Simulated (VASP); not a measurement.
Optical-spectrum calculation of CsBr (part 2 of 3)

Continued. System: CsBr (8 atoms in the cell). Method: Kohn-Sham DFT of a periodic cell, RPBE with D3, VASP PAW PBE potentials, minimal, no spin polarisation (VASP 6.6.1); cutoff 500 eV, 1×1×1 k-mesh, fermi-dirac of 0.05 eV. The structure derives from a Materials Project entry. The settings are looser than a standard set-up, so the numbers are not reference values.

Geometry of the input (Å; fractional positions):
```
7.3221  0.0000  0.0000
0.0000  7.3221  0.0000
0.0000  0.0000  7.3221
Cs 0.0000  0.0000  0.0000
Cs 0.0000  0.5000  0.5000
Cs 0.5000  0.0000  0.5000
Cs 0.5000  0.5000  0.0000
Br 0.5000  0.0000  0.0000
Br 0.0000  0.5000  0.0000
Br 0.0000  0.0000  0.5000
Br 0.5000  0.5000  0.5000
```

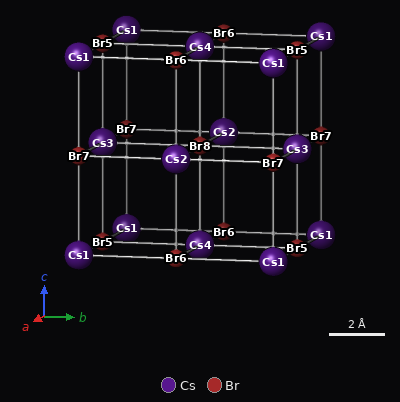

The structure as given in the input (ball-and-stick view of the cell of the calculation, seen slightly off an axis; atoms are numbered from 1 in the order of the input).

Parts of OUTCAR, continued:
```
  frequency dependent IMAGINARY DIELECTRIC FUNCTION (independent particle, no local field effects) density-density
     E(ev)      X         Y         Z        XY        YZ        ZX
  --------------------------------------------------------------------------------------------------------------
     0.00000     0.00000     0.00000     0.00000     0.00000     0.00000     0.00000
     0.34618     0.00451     0.00451     0.00451     0.00000    -0.00000    -0.00000
     0.69237     0.00926     0.00926     0.00926     0.00000    -0.00000    -0.00000
     1.03855     0.01452     0.01452     0.01452     0.00000    -0.00000    -0.00000
     1.38473     0.02066     0.02066     0.02066     0.00000    -0.00000    -0.00000
     1.73092     0.02822     0.02822     0.02822     0.00000    -0.00000    -0.00000
     2.07710     0.03812     0.03812     0.03812     0.00000    -0.00000    -0.00000
     2.42328     0.05199     0.05199     0.05199     0.00000    -0.00000    -0.00000
     2.76947     0.07327     0.07327     0.07327     0.00000    -0.00000    -0.00000
     3.11565     0.11026     0.11026     0.11026     0.00000    -0.00000    -0.00000
     3.46183     0.18910     0.18910     0.18910     0.00000    -0.00000    -0.00000
     3.80801     0.44146     0.44146     0.44146     0.00000    -0.00000    -0.00000
     4.15420     2.73125     2.73125     2.73125     0.00000    -0.00000    -0.00000
     4.50038     4.55223     4.55223     4.55223     0.00000    -0.00000    -0.00000
     4.84656     2.84956     2.84956     2.84956     0.00000    -0.00000    -0.00000
     5.19275     2.69506     2.69506     2.69506     0.00000    -0.00000    -0.00000
     5.53893     0.62325     0.62325     0.62325     0.00000    -0.00000    -0.00000
     5.88511     0.76996     0.76996     0.76996     0.00000    -0.00000    -0.00000
     6.23130     3.81277     3.81277     3.81277     0.00000    -0.00000    -0.00000
     6.57748     9.52253     9.52253     9.52253     0.00000    -0.00000    -0.00000
     6.92366     5.67218     5.67218     5.67218     0.00000    -0.00000    -0.00000
     7.26985     3.34775     3.34775     3.34775     0.00000    -0.00000    -0.00000
     7.61603     1.59938     1.59938     1.59938     0.00000    -0.00000    -0.00000
     7.96221     8.14894     8.14894     8.14894     0.00000    -0.00000    -0.00000
     8.30840     2.34296     2.34296     2.34296     0.00000    -0.00000    -0.00000
     8.65458     8.05560     8.05560     8.05560     0.00000    -0.00000    -0.00000
     9.00076     1.92211     1.92211     1.92211     0.00000     0.00000    -0.00000
     9.34695     0.70405     0.70405     0.70405    -0.00000    -0.00000     0.00000
     9.69313     0.25954     0.25954     0.25954    -0.00000    -0.00000    -0.00000
    10.03931     0.18240     0.18240     0.18240    -0.00000    -0.00000    -0.00000
    10.38550     0.18845     0.18845     0.18845     0.00000    -0.00000    -0.00000
    10.73168     0.53949     0.53949     0.53949     0.00000    -0.00000    -0.00000
    11.07786     0.66883     0.66883     0.66883     0.00000    -0.00000    -0.00000
    11.42404     1.40844     1.40844     1.40844     0.00000    -0.00000    -0.00000
    11.77023     2.30965     2.30965     2.30965     0.00000    -0.00000    -0.00000
    12.11641     0.41321     0.41321     0.41321     0.00000    -0.00000    -0.00000
    12.46259     0.52749     0.52749     0.52749    -0.00000    -0.00000    -0.00000
    12.80878     3.38370     3.38370     3.38370    -0.00000    -0.00000    -0.00000
    13.15496     2.36632     2.36632     2.36632    -0.00000    -0.00000    -0.00000
    13.50114     2.20778     2.20778     2.20778    -0.00000    -0.00000    -0.00000
    13.84733     0.95316     0.95316     0.95316    -0.00000    -0.00000    -0.00000
    14.19351     0.48100     0.48100     0.48100    -0.00000    -0.00000    -0.00000
    14.53969     2.54996     2.54996     2.54996    -0.00000    -0.00000    -0.00000
    14.88588     0.73327     0.73327     0.73327    -0.00000    -0.00000    -0.00000
    15.23206     1.58686     1.58686     1.58686    -0.00000    -0.00000    -0.00000
    15.57824     1.71835     1.71835     1.71835    -0.00000    -0.00000    -0.00000
    15.92443     1.84272     1.84272     1.84272     0.00000     0.00000     0.00000
    16.27061     0.26397     0.26397     0.26397     0.00000     0.00000     0.00000
    16.61679     0.10308     0.10308     0.10308     0.00000     0.00000     0.00000
    16.96298     0.06100     0.06100     0.06100     0.00000     0.00000     0.00000
    17.30916     0.04236     0.04236     0.04236     0.00000     0.00000     0.00000
    17.65534     0.03200     0.03200     0.03200     0.00000     0.00000    -0.00000
    18.00152     0.02547     0.02547     0.02547     0.00000     0.00000    -0.00000
    18.34771     0.02099     0.02099     0.02099     0.00000     0.00000    -0.00000
    18.69389     0.01774     0.01774     0.01774     0.00000     0.00000    -0.00000
    19.04007     0.01529     0.01529     0.01529     0.00000     0.00000    -0.00000
    19.38626     0.01340     0.01340     0.01340     0.00000     0.00000    -0.00000
    19.73244     0.01195     0.01195     0.01195     0.00000     0.00000    -0.00000
    20.07862     0.01115     0.01115     0.01115     0.00000     0.00000    -0.00000
    20.42481     0.01579     0.01579     0.01579     0.00000     0.00000    -0.00000
    20.77099     0.01101     0.01101     0.01101     0.00000     0.00000    -0.00000
    21.11717     0.00814     0.00814     0.00814     0.00000     0.00000    -0.00000
    21.46336     0.00724     0.00724     0.00724     0.00000     0.00000    -0.00000
    21.80954     0.00659     0.00659     0.00659     0.00000     0.00000    -0.00000
    22.15572     0.00606     0.00606     0.00606     0.00000     0.00000    -0.00000
    22.50191     0.00559     0.00559     0.00559     0.00000     0.00000    -0.00000
    22.84809     0.00519     0.00519     0.00519     0.00000     0.00000    -0.00000
    23.19427     0.00482     0.00482     0.00482     0.00000     0.00000    -0.00000
    23.54046     0.00450     0.00450     0.00450     0.00000     0.00000    -0.00000
    23.88664     0.00421     0.00421     0.00421     0.00000     0.00000    -0.00000
    24.23282     0.00395     0.00395     0.00395     0.00000     0.00000    -0.00000
    24.57901     0.00371     0.00371     0.00371     0.00000     0.00000    -0.00000
    24.92519     0.00349     0.00349     0.00349     0.00000     0.00000    -0.00000
    25.27137     0.00329     0.00329     0.00329     0.00000     0.00000    -0.00000
    25.61755     0.00310     0.00310     0.00310     0.00000     0.00000    -0.00000
    25.96374     0.00294     0.00294     0.00294     0.00000     0.00000    -0.00000
    26.30992     0.00278     0.00278     0.00278     0.00000     0.00000    -0.00000
    26.65610     0.00264     0.00264     0.00264     0.00000     0.00000    -0.00000
    27.00229     0.00250     0.00250     0.00250     0.00000     0.00000    -0.00000
    27.34847     0.00238     0.00238     0.00238     0.00000     0.00000    -0.00000
    27.69465     0.00227     0.00227     0.00227     0.00000     0.00000    -0.00000
    28.04084     0.00216     0.00216     0.00216     0.00000     0.00000    -0.00000
    28.38702     0.00209     0.00209     0.00209     0.00000     0.00000    -0.00000
    28.73320     0.00197     0.00197     0.00197     0.00000     0.00000    -0.00000
    29.07939     0.00188     0.00188     0.00188     0.00000     0.00000    -0.00000
    29.42557     0.00179     0.00179     0.00179     0.00000     0.00000    -0.00000
    29.77175     0.00172     0.00172     0.00172     0.00000     0.00000    -0.00000
    30.11794     0.00165     0.00165     0.00165     0.00000     0.00000    -0.00000
    30.46412     0.00158     0.00158     0.00158     0.00000     0.00000    -0.00000
    30.81030     0.00151     0.00151     0.00151     0.00000     0.00000    -0.00000
    31.15649     0.00145     0.00145     0.00145     0.00000     0.00000    -0.00000
    31.50267     0.00139     0.00139     0.00139     0.00000     0.00000    -0.00000
    31.84885     0.00134     0.00134     0.00134     0.00000     0.00000    -0.00000
    32.19503     0.00129     0.00129     0.00129     0.00000     0.00000    -0.00000
    32.54122     0.00124     0.00124     0.00124     0.00000     0.00000    -0.00000
    32.88740     0.00119     0.00119     0.00119     0.00000     0.00000    -0.00000
    33.23358     0.00115     0.00115     0.00115     0.00000     0.00000    -0.00000
    33.57977     0.00111     0.00111     0.00111     0.00000     0.00000    -0.00000
    33.92595     0.00107     0.00107     0.00107     0.00000     0.00000    -0.00000
    34.27213     0.00103     0.00103     0.00103     0.00000     0.00000    -0.00000

  frequency dependent      REAL DIELECTRIC FUNCTION (independent particle, no local field effects) density-density
     E(ev)        X           Y           Z          XY          YZ          ZX
  --------------------------------------------------------------------------------------------------------------
     0.00000     3.54174     3.54174     3.54174     0.00000    -0.00000    -0.00000
     0.34618     3.54950     3.54950     3.54950     0.00000    -0.00000    -0.00000
     0.69237     3.57319     3.57319     3.57319     0.00000     0.00000    -0.00000
     1.03855     3.61409     3.61409     3.61409     0.00000     0.00000    -0.00000
     1.38473     3.67455     3.67455     3.67455     0.00000     0.00000    -0.00000
     1.73092     3.75847     3.75847     3.75847     0.00000     0.00000    -0.00000
     2.07710     3.87215     3.87215     3.87215     0.00000     0.00000    -0.00000
     2.42328     4.02611     4.02611     4.02611     0.00000     0.00000    -0.00000
     2.76947     4.23900     4.23900     4.23900     0.00000     0.00000    -0.00000
     3.11565     4.54772     4.54772     4.54772     0.00000     0.00000    -0.00000
     3.46183     5.03903     5.03903     5.03903     0.00000     0.00000    -0.00000
     3.80801     5.98929     5.98929     5.98929     0.00000     0.00000    -0.00000
     4.15420     8.32979     8.32979     8.32979     0.00000     0.00000    -0.00000
     4.50038     1.50999     1.50999     1.50999     0.00000     0.00000    -0.00000
     4.84656     4.89518     4.89518     4.89518     0.00000     0.00000    -0.00000
     5.19275     0.69842     0.69842     0.69842     0.00000     0.00000    -0.00000
     5.53893     3.09255     3.09255     3.09255     0.00000     0.00000    -0.00000
     5.88511     5.15232     5.15232     5.15232     0.00000     0.00000    -0.00000
     6.23130     7.71313     7.71313     7.71313     0.00000     0.00000    -0.00000
     6.57748     6.61185     6.61185     6.61185     0.00000     0.00000    -0.00000
     6.92366     0.77779     0.77779     0.77779     0.00000     0.00000    -0.00000
     7.26985    -2.21511    -2.21511    -2.21511     0.00000     0.00000    -0.00000
     7.61603     2.13988     2.13988     2.13988     0.00000     0.00000    -0.00000
     7.96221     1.63911     1.63911     1.63911     0.00000     0.00000    -0.00000
     8.30840    -0.08643    -0.08643    -0.08643     0.00000     0.00000    -0.00000
     8.65458    -0.42144    -0.42144    -0.42144    -0.00000     0.00000    -0.00000
     9.00076    -3.22766    -3.22766    -3.22766    -0.00000     0.00000     0.00000
     9.34695    -2.00547    -2.00547    -2.00547    -0.00000     0.00000     0.00000
     9.69313    -0.82961    -0.82961    -0.82961    -0.00000     0.00000     0.00000
    10.03931    -0.10651    -0.10651    -0.10651    -0.00000     0.00000     0.00000
    10.38550     0.50100     0.50100     0.50100    -0.00000     0.00000     0.00000
    10.73168     1.22768     1.22768     1.22768    -0.00000     0.00000     0.00000
    11.07786     0.94208     0.94208     0.94208    -0.00000     0.00000     0.00000
    11.42404     2.44593     2.44593     2.44593    -0.00000     0.00000     0.00000
    11.77023    -0.95514    -0.95514    -0.95514    -0.00000     0.00000     0.00000
    12.11641     0.37958     0.37958     0.37958    -0.00000     0.00000     0.00000
    12.46259     1.67581     1.67581     1.67581     0.00000     0.00000     0.00000
    12.80878     2.23546     2.23546     2.23546     0.00000     0.00000     0.00000
    13.15496     0.65308     0.65308     0.65308     0.00000     0.00000     0.00000
    13.50114    -0.17388    -0.17388    -0.17388     0.00000     0.00000     0.00000
    13.84733    -1.07353    -1.07353    -1.07353     0.00000     0.00000     0.00000
    14.19351     0.39004     0.39004     0.39004     0.00000     0.00000     0.00000
    14.53969     0.79627     0.79627     0.79627     0.00000     0.00000     0.00000
    14.88588    -0.44462    -0.44462    -0.44462     0.00000     0.00000     0.00000
    15.23206     0.84924     0.84924     0.84924     0.00000     0.00000     0.00000
    15.57824     0.08875     0.08875     0.08875     0.00000     0.00000    -0.00000
    15.92443    -1.79973    -1.79973    -1.79973     0.00000     0.00000     0.00000
    16.27061    -1.15333    -1.15333    -1.15333     0.00000    -0.00000     0.00000
    16.61679    -0.62863    -0.62863    -0.62863     0.00000    -0.00000    -0.00000
    16.96298    -0.36023    -0.36023    -0.36023     0.00000    -0.00000    -0.00000
    17.30916    -0.18612    -0.18612    -0.18612     0.00000    -0.00000    -0.00000
    17.65534    -0.05944    -0.05944    -0.05944     0.00000    -0.00000    -0.00000
    18.00152     0.03900     0.03900     0.03900     0.00000    -0.00000    -0.00000
    18.34771     0.11882     0.11882     0.11882     0.00000    -0.00000    -0.00000
    18.69389     0.18548     0.18548     0.18548     0.00000    -0.00000    -0.00000
    19.04007     0.24240     0.24240     0.24240     0.00000    -0.00000    -0.00000
    19.38626     0.29187     0.29187     0.29187     0.00000    -0.00000    -0.00000
    19.73244     0.33557     0.33557     0.33557     0.00000    -0.00000    -0.00000
    20.07862     0.37511     0.37511     0.37511     0.00000    -0.00000    -0.00000
    20.42481     0.41097     0.41097     0.41097     0.00000    -0.00000    -0.00000
    20.77099     0.43331     0.43331     0.43331     0.00000    -0.00000    -0.00000
    21.11717     0.46371     0.46371     0.46371     0.00000    -0.00000    -0.00000
    21.46336     0.49016     0.49016     0.49016     0.00000    -0.00000    -0.00000
    21.80954     0.51404     0.51404     0.51404     0.00000    -0.00000    -0.00000
    22.15572     0.53591     0.53591     0.53591     0.00000    -0.00000    -0.00000
    22.50191     0.55605     0.55605     0.55605     0.00000    -0.00000    -0.00000
    22.84809     0.57469     0.57469     0.57469     0.00000    -0.00000    -0.00000
    23.19427     0.59200     0.59200     0.59200     0.00000    -0.00000    -0.00000
    23.54046     0.60813     0.60813     0.60813     0.00000    -0.00000    -0.00000
    23.88664     0.62320     0.62320     0.62320     0.00000    -0.00000    -0.00000
    24.23282     0.63730     0.63730     0.63730     0.00000    -0.00000    -0.00000
    24.57901     0.65054     0.65054     0.65054     0.00000    -0.00000    -0.00000
    24.92519     0.66298     0.66298     0.66298     0.00000    -0.00000    -0.00000
    25.27137     0.67470     0.67470     0.67470     0.00000    -0.00000    -0.00000
    25.61755     0.68576     0.68576     0.68576     0.00000    -0.00000    -0.00000
    25.96374     0.69621     0.69621     0.69621     0.00000    -0.00000    -0.00000
    26.30992     0.70610     0.70610     0.70610     0.00000    -0.00000    -0.00000
    26.65610     0.71547     0.71547     0.71547     0.00000    -0.00000    -0.00000
    27.00229     0.72437     0.72437     0.72437     0.00000    -0.00000    -0.00000
    27.34847     0.73282     0.73282     0.73282     0.00000    -0.00000    -0.00000
    27.69465     0.74085     0.74085     0.74085     0.00000    -0.00000    -0.00000
    28.04084     0.74851     0.74851     0.74851     0.00000    -0.00000    -0.00000
    28.38702     0.75579     0.75579     0.75579     0.00000    -0.00000    -0.00000
    28.73320     0.76274     0.76274     0.76274     0.00000    -0.00000    -0.00000
    29.07939     0.76939     0.76939     0.76939     0.00000    -0.00000    -0.00000
    29.42557     0.77575     0.77575     0.77575     0.00000    -0.00000    -0.00000
    29.77175     0.78183     0.78183     0.78183     0.00000    -0.00000    -0.00000
    30.11794     0.78764     0.78764     0.78764     0.00000    -0.00000    -0.00000
    30.46412     0.79322     0.79322     0.79322     0.00000    -0.00000    -0.00000
    30.81030     0.79857     0.79857     0.79857     0.00000    -0.00000    -0.00000
    31.15649     0.80370     0.80370     0.80370     0.00000    -0.00000    -0.00000
    31.50267     0.80862     0.80862     0.80862     0.00000    -0.00000    -0.00000
    31.84885     0.81336     0.81336     0.81336     0.00000    -0.00000    -0.00000
    32.19503     0.81791     0.81791     0.81791     0.00000    -0.00000    -0.00000
    32.54122     0.82229     0.82229     0.82229     0.00000    -0.00000    -0.00000
    32.88740     0.82650     0.82650     0.82650     0.00000    -0.00000    -0.00000
    33.23358     0.83056     0.83056     0.83056     0.00000    -0.00000    -0.00000
    33.57977     0.83447     0.83447     0.83447     0.00000    -0.00000    -0.00000
    33.92595     0.83825     0.83825     0.83825     0.00000    -0.00000    -0.00000
    34.27213     0.84189     0.84189     0.84189     0.00000    -0.00000    -0.00000
```

Time and hardware: the VASP run behind this (8 atoms in its input) took 40 s on one MPI rank of AMD EPYC 9R45 (Zen 5). The host was shared with other jobs, which can slow a run.
